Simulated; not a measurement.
System WO3 (space group P4/nmm, No. 129); source of the atomic positions: the end point of a relaxation with DFT PBEsol, scalar-relativistic, plane waves, PAW.

```
W O
1.0
     5.31465    0.00000    0.00000
     0.00000    5.31465    0.00000
     0.00000    0.00000    3.93293
W O
2 6
Direct
  0.50000 0.00000 0.93558
  0.00000 0.50000 0.06442
  0.25000 0.75000 0.00000
  0.75000 0.75000 0.00000
  0.75000 0.25000 0.00000
  0.25000 0.25000 0.00000
  0.50000 0.00000 0.48942
  0.00000 0.50000 0.51058
```

Bonds are taken as O–W below 2.5 Å; no other contact counts. Atoms with one bond or none are removed and atoms with two bonds are replaced by edges, until no such atom is left.

Derive the underlying net.

The result is a uninodal 6-connected, three-periodic net: W is a 6-connected node. O becomes part of the edges. It is the pcu net, known from NaCl, ReO3 and the B-X framework of perovskite. It is a single net, without interpenetration.

```json
{"node": "W", "links": "6", "point symbol": "4¹²·6³", "coordination sequence": "6 18 38 66 102 146 198 258"}
```

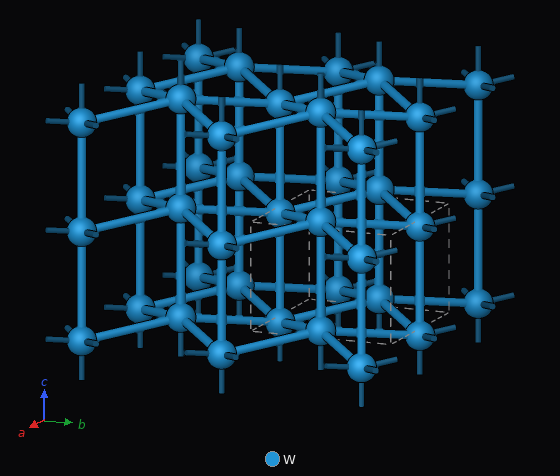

Nodes are coloured by element. Edges to nodes outside the piece are drawn as stubs.

Time and hardware: a run of the PBEsol cell relaxation behind this (8 atoms in its input) needed 76 s of wall time on 2 threads of Arm Neoverse V1, with a peak memory of 0.57 GiB. Command: `dft run input.yaml --threads 2 --pin off --max-ram 5120MiB --backend cpu --events-out ev --progress --plain --runs-dir out`. The host was shared with other jobs. The program was a development build.
